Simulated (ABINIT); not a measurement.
# PbSe (Clausthalite) (Fm-3m) in ABINIT: equation of state

Aim: energy against volume of PbSe (Clausthalite) in PBE, for its equilibrium volume and stiffness.

Everything below comes from runs of ABINIT 10.8.3 (patched build). Logs are shortened: lines on timing, memory, paths and dates and some standing lists are left out, and cuts for length are marked. The log counts tension as positive stress, the text compression.

## 1. The structure

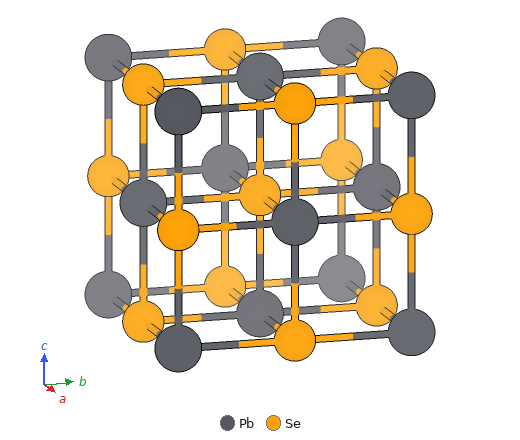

The structure, seen slightly off an axis (lead dark grey, selenium orange).

## 2. Equation of state, PBE

Contents of run.abi:

```
# Datasets: one volume each
ndtset 7
getwfk -1
scalecart1 3*0.9795861087
scalecart2 3*0.9864848297
scalecart3 3*0.9932883884
scalecart4 3*1.0000000000
scalecart5 3*1.0066227096
scalecart6 3*1.0131594038
scalecart7 3*1.0196128224

# Pseudopotentials
pp_dirpath "./"
pseudos "Pb.GGA_PBE-JTH.xml, Se.GGA_PBE-JTH.xml"

# Structure
acell 8.1795146323 8.1795146323 8.1795146323
rprim
     0.0000000000     0.7071067812     0.7071067812
     0.7071067812     0.0000000000     0.7071067812
     0.7071067812     0.7071067812     0.0000000000
ntypat 2
znucl 82 34
natom 2
typat 1 2
xred
     0.0000000000     0.0000000000     0.0000000000
     0.5000000000     0.5000000000     0.5000000000

# Plane-wave basis
ecut 22.0
pawecutdg 44.0

# k points
kptopt 1
ngkpt 8 8 8
nshiftk 1
shiftk 0.0 0.0 0.0

# Exchange and correlation
ixc 11

# Bands and occupations
nband 14
occopt 3
tsmear 0.05 eV

# SCF cycle
nstep 100
tolvrs 1.0e-9

# Output
iomode 3
prtwf 1
prtden 0
prteig 0
prtebands 0
```

Potentials or basis: JTH PAW PBE v2.0.

Started as:

```console
> abinit run.abi > log 2>&1
```

run.abo:

```text
.Version 10.8.3 of ABINIT
 DATASET    1 : space group Fm -3 m (#225); Bravais cF (face-center cubic)
================================================================================
 Values of the parameters that define the memory need for DATASET  1.
     intxc =       0    ionmov =       0      iscf =      17    lmnmax =      18
     lnmax =       6     mgfft =      36  mpssoang =       3    mqgrid =    3001
     natom =       2  nloc_mem =       2    nspden =       1   nspinor =       1
    nsppol =       1      nsym =      48    n1xccc =       1    ntypat =       2
    occopt =       3   xclevel =       2
       mpw =        1812          nfft =       46656          nkpt =          29
 PAW method is used; the additional fine FFT grid is defined by:
   mgfftf=        48    nfftf =    110592
================================================================================
================================================================================
[... 71 lines left out ...]
 DATASET    7 : space group Fm -3 m (#225); Bravais cF (face-center cubic)
================================================================================
 Values of the parameters that define the memory need for DATASET  7.
     intxc =       0    ionmov =       0      iscf =      17    lmnmax =      18
     lnmax =       6     mgfft =      36  mpssoang =       3    mqgrid =    3001
     natom =       2  nloc_mem =       2    nspden =       1   nspinor =       1
    nsppol =       1      nsym =      48    n1xccc =       1    ntypat =       2
    occopt =       3   xclevel =       2
       mpw =        2035          nfft =       46656          nkpt =          29
 PAW method is used; the additional fine FFT grid is defined by:
   mgfftf=        50    nfftf =    125000
================================================================================
================================================================================

--------------------------------------------------------------------------------
------------- Echo of variables that govern the present computation ------------
--------------------------------------------------------------------------------
 -outvars: echo values of preprocessed input variables --------
            acell      8.1795146323E+00  8.1795146323E+00  8.1795146323E+00 Bohr
              amu      2.07200000E+02  7.89600000E+01
             ecut      2.20000000E+01 Hartree
           getwfk          -1
              ixc          11
           jdtset        1    2    3    4    5    6    7
         kptrlatt        8    0    0      0    8    0      0    0    8
          kptrlen1     6.41003113E+01
          kptrlen2     6.45517368E+01
          kptrlen3     6.49969353E+01
          kptrlen4     6.54361171E+01
          kptrlen5     6.58694815E+01
          kptrlen6     6.62972173E+01
          kptrlen7     6.67195040E+01
            natom           2
            nband          14
           ndtset           7
            ngfft          36      36      36
          ngfftdg1         48      48      48
          ngfftdg2         50      50      50
          ngfftdg3         50      50      50
          ngfftdg4         50      50      50
          ngfftdg5         50      50      50
          ngfftdg6         50      50      50
          ngfftdg7         50      50      50
             nkpt          29
            nstep         100
             nsym          48
           ntypat           2
           occopt           3
        pawecutdg      4.40000000E+01 Hartree
         pawxcdev           0
           prtden           0
        prtebands           0
           prteig           0
            rprim1     0.0000000000E+00  6.9267198023E-01  6.9267198023E-01
                       6.9267198023E-01  0.0000000000E+00  6.9267198023E-01
                       6.9267198023E-01  6.9267198023E-01  0.0000000000E+00
            rprim2     0.0000000000E+00  6.9755011263E-01  6.9755011263E-01
                       6.9755011263E-01  0.0000000000E+00  6.9755011263E-01
                       6.9755011263E-01  6.9755011263E-01  0.0000000000E+00
            rprim3     0.0000000000E+00  7.0236095512E-01  7.0236095512E-01
                       7.0236095512E-01  0.0000000000E+00  7.0236095512E-01
                       7.0236095512E-01  7.0236095512E-01  0.0000000000E+00
            rprim4     0.0000000000E+00  7.0710678120E-01  7.0710678120E-01
                       7.0710678120E-01  0.0000000000E+00  7.0710678120E-01
                       7.0710678120E-01  7.0710678120E-01  0.0000000000E+00
            rprim5     0.0000000000E+00  7.1178974407E-01  7.1178974407E-01
                       7.1178974407E-01  0.0000000000E+00  7.1178974407E-01
                       7.1178974407E-01  7.1178974407E-01  0.0000000000E+00
            rprim6     0.0000000000E+00  7.1641188486E-01  7.1641188486E-01
                       7.1641188486E-01  0.0000000000E+00  7.1641188486E-01
                       7.1641188486E-01  7.1641188486E-01  0.0000000000E+00
            rprim7     0.0000000000E+00  7.2097514092E-01  7.2097514092E-01
                       7.2097514092E-01  0.0000000000E+00  7.2097514092E-01
                       7.2097514092E-01  7.2097514092E-01  0.0000000000E+00
          spgroup         225
           tolvrs      1.00000000E-09
           tsmear      1.83746611E-03 Hartree
            typat      1  2
           useylm           1
           xangst1     0.0000000000E+00  0.0000000000E+00  0.0000000000E+00
                       2.9981702216E+00  2.9981702216E+00  2.9981702216E+00
           xangst2     0.0000000000E+00  0.0000000000E+00  0.0000000000E+00
                       3.0192847920E+00  3.0192847920E+00  3.0192847920E+00
           xangst3     0.0000000000E+00  0.0000000000E+00  0.0000000000E+00
                       3.0401081039E+00  3.0401081039E+00  3.0401081039E+00
           xangst4     0.0000000000E+00  0.0000000000E+00  0.0000000000E+00
                       3.0606499980E+00  3.0606499980E+00  3.0606499980E+00
           xangst5     0.0000000000E+00  0.0000000000E+00  0.0000000000E+00
                       3.0809197941E+00  3.0809197941E+00  3.0809197941E+00
           xangst6     0.0000000000E+00  0.0000000000E+00  0.0000000000E+00
                       3.1009263272E+00  3.1009263272E+00  3.1009263272E+00
           xangst7     0.0000000000E+00  0.0000000000E+00  0.0000000000E+00
                       3.1206779828E+00  3.1206779828E+00  3.1206779828E+00
            xcart1     0.0000000000E+00  0.0000000000E+00  0.0000000000E+00
                       5.6657205977E+00  5.6657205977E+00  5.6657205977E+00
            xcart2     0.0000000000E+00  0.0000000000E+00  0.0000000000E+00
                       5.7056213530E+00  5.7056213530E+00  5.7056213530E+00
            xcart3     0.0000000000E+00  0.0000000000E+00  0.0000000000E+00
                       5.7449717096E+00  5.7449717096E+00  5.7449717096E+00
            xcart4     0.0000000000E+00  0.0000000000E+00  0.0000000000E+00
                       5.7837902634E+00  5.7837902634E+00  5.7837902634E+00
            xcart5     0.0000000000E+00  0.0000000000E+00  0.0000000000E+00
                       5.8220946267E+00  5.8220946267E+00  5.8220946267E+00
            xcart6     0.0000000000E+00  0.0000000000E+00  0.0000000000E+00
                       5.8599014950E+00  5.8599014950E+00  5.8599014950E+00
            xcart7     0.0000000000E+00  0.0000000000E+00  0.0000000000E+00
                       5.8972267147E+00  5.8972267147E+00  5.8972267147E+00
             xred      0.0000000000E+00  0.0000000000E+00  0.0000000000E+00
                       5.0000000000E-01  5.0000000000E-01  5.0000000000E-01
            znucl       82.00000   34.00000

================================================================================

 chkinp: Checking input parameters for consistency, jdtset=   1.

 chkinp: Checking input parameters for consistency, jdtset=   2.

 chkinp: Checking input parameters for consistency, jdtset=   3.

 chkinp: Checking input parameters for consistency, jdtset=   4.
[... 31 lines left out ...]
 getcut: wavevector=  0.0000  0.0000  0.0000  ngfft=  36  36  36
         ecut(hartree)=     22.000   => boxcut(ratio)=   2.12792

 Fine grid specifications (used for densities):

 getcut: wavevector=  0.0000  0.0000  0.0000  ngfft=  48  48  48
         ecut(hartree)=     44.000   => boxcut(ratio)=   2.00622

--- Pseudopotential description ------------------------------------------------
- pspini: atom type   1  psp file is ./Pb.GGA_PBE-JTH.xml
 Pseudopotential format is: paw10
 basis_size (lnmax)=  6 (lmn_size= 18), orbitals=   0   0   1   1   2   2
 Spheres core radius: rc_sph= 2.40264019
 Shapefunction is BESSEL type: shapef(r,l)=aa(1,l)*jl(q(1,l)*r)+aa(2,l)*jl(q(2,l)*r)
 Radius for shape functions =  2.00872932
 Compensation charge density is not taken into account in XC energy/potential

- pspini: atom type   2  psp file is ./Se.GGA_PBE-JTH.xml
 Pseudopotential format is: paw10
 basis_size (lnmax)=  4 (lmn_size=  8), orbitals=   0   0   1   1
 Spheres core radius: rc_sph= 2.21132333
 Shapefunction is BESSEL type: shapef(r,l)=aa(1,l)*jl(q(1,l)*r)+aa(2,l)*jl(q(2,l)*r)
 Radius for shape functions =  2.00656599
 Compensation charge density is not taken into account in XC energy/potential

   1.09479230E+03                                ecore*ucvol(ha*bohr**3)
--------------------------------------------------------------------------------

[... 7 lines left out ...]

     iter   Etot(hartree)      deltaE(h)  residm     nres2
 ETOT  1  -69.489604628751    -6.949E+01 5.020E+00 3.288E+00
 ETOT  2  -70.842763970899    -1.353E+00 3.128E-01 4.744E+00
 ETOT  3  -70.824434108943     1.833E-02 4.708E-02 1.359E+00
 ETOT  4  -70.819269066123     5.165E-03 4.647E-02 1.464E-01
 ETOT  5  -70.819640406073    -3.713E-04 6.599E-03 8.899E-02
 ETOT  6  -70.819423962462     2.164E-04 5.071E-03 9.121E-03
 ETOT  7  -70.819456253950    -3.229E-05 2.341E-03 6.913E-04
 ETOT  8  -70.819463732144    -7.478E-06 1.115E-04 5.880E-04
 ETOT  9  -70.819461084463     2.648E-06 5.034E-04 4.491E-05
 ETOT 10  -70.819461328356    -2.439E-07 9.701E-05 7.771E-06
 ETOT 11  -70.819461324657     3.699E-09 1.616E-04 1.170E-06
[... 1230 lines left out ...]
 Cartesian components of stress tensor (hartree/bohr^3)
  sigma(1 1)=  1.70977747E-05  sigma(3 2)=  0.00000000E+00
  sigma(2 2)=  1.70977747E-05  sigma(3 1)=  0.00000000E+00
  sigma(3 3)=  1.70977747E-05  sigma(2 1)=  0.00000000E+00

-Cartesian components of stress tensor (GPa)         [Pressure= -5.0303E-01 GPa]
- sigma(1 1)=  5.03033899E-01  sigma(3 2)=  0.00000000E+00
- sigma(2 2)=  5.03033899E-01  sigma(3 1)=  0.00000000E+00
- sigma(3 3)=  5.03033899E-01  sigma(2 1)=  0.00000000E+00

== END DATASET(S) ==============================================================
================================================================================

 -outvars: echo values of variables after computation  --------
            acell      8.1795146323E+00  8.1795146323E+00  8.1795146323E+00 Bohr
           etotal1    -7.0819461325E+01
           etotal2    -7.0820959665E+01
           etotal3    -7.0822089645E+01
           etotal4    -7.0822888174E+01
           etotal5    -7.0823385610E+01
           etotal6    -7.0823613487E+01
           etotal7    -7.0823595759E+01
            fcart1    -0.0000000000E+00 -0.0000000000E+00 -0.0000000000E+00
                      -0.0000000000E+00 -0.0000000000E+00 -0.0000000000E+00
            fcart2    -0.0000000000E+00 -0.0000000000E+00 -0.0000000000E+00
                      -0.0000000000E+00 -0.0000000000E+00 -0.0000000000E+00
            fcart3    -0.0000000000E+00 -0.0000000000E+00 -0.0000000000E+00
                      -0.0000000000E+00 -0.0000000000E+00 -0.0000000000E+00
            fcart4    -0.0000000000E+00 -0.0000000000E+00 -0.0000000000E+00
                      -0.0000000000E+00 -0.0000000000E+00 -0.0000000000E+00
            fcart5    -0.0000000000E+00 -0.0000000000E+00 -0.0000000000E+00
                      -0.0000000000E+00 -0.0000000000E+00 -0.0000000000E+00
            fcart6    -0.0000000000E+00 -0.0000000000E+00 -0.0000000000E+00
                      -0.0000000000E+00 -0.0000000000E+00 -0.0000000000E+00
            fcart7    -0.0000000000E+00 -0.0000000000E+00 -0.0000000000E+00
                      -0.0000000000E+00 -0.0000000000E+00 -0.0000000000E+00
            rprim1     0.0000000000E+00  6.9267198023E-01  6.9267198023E-01
[... 30 lines left out ...]
           strten6    -1.2936592317E-05 -1.2936592317E-05 -1.2936592317E-05
                       0.0000000000E+00  0.0000000000E+00  0.0000000000E+00
           strten7     1.7097774692E-05  1.7097774692E-05  1.7097774692E-05
                       0.0000000000E+00  0.0000000000E+00  0.0000000000E+00
           xangst1     0.0000000000E+00  0.0000000000E+00  0.0000000000E+00
                       2.9981702216E+00  2.9981702216E+00  2.9981702216E+00
           xangst2     0.0000000000E+00  0.0000000000E+00  0.0000000000E+00
                       3.0192847920E+00  3.0192847920E+00  3.0192847920E+00
           xangst3     0.0000000000E+00  0.0000000000E+00  0.0000000000E+00
                       3.0401081039E+00  3.0401081039E+00  3.0401081039E+00
           xangst4     0.0000000000E+00  0.0000000000E+00  0.0000000000E+00
                       3.0606499980E+00  3.0606499980E+00  3.0606499980E+00
           xangst5     0.0000000000E+00  0.0000000000E+00  0.0000000000E+00
                       3.0809197941E+00  3.0809197941E+00  3.0809197941E+00
           xangst6     0.0000000000E+00  0.0000000000E+00  0.0000000000E+00
                       3.1009263272E+00  3.1009263272E+00  3.1009263272E+00
           xangst7     0.0000000000E+00  0.0000000000E+00  0.0000000000E+00
                       3.1206779828E+00  3.1206779828E+00  3.1206779828E+00
             xred      0.0000000000E+00  0.0000000000E+00  0.0000000000E+00
                       5.0000000000E-01  5.0000000000E-01  5.0000000000E-01
 Calculation completed.
```

It took 2.7 min on 1 thread of Arm Neoverse V2, shared host; peak memory 0.17 GiB.

Results:

```yaml
Equilibrium_volume: 30.06 Å³/atom
Bulk_modulus: 47 GPa
Pressure_derivative_of_the_bulk_modulus: 4.3
```

Energy against volume, from the lowest point:
```tsv
volume (Å³/atom)	energy (meV/atom)
26.951	56.49
27.524	36.11
28.097	20.73
28.671	9.87
29.244	3.10
29.818	0.00
30.391	0.24
```

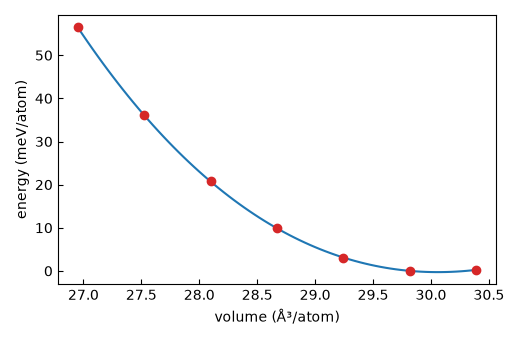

The points and the Birch-Murnaghan fit.

Caveat: pressures at fixed basis lie under the slope of the energies.

## 3. Comparison with measurements

Step 2. The cell as given is a measured one (28.67 Å³/atom); PBE puts the equilibrium volume +4.8 % from it, thermal expansion not counted.
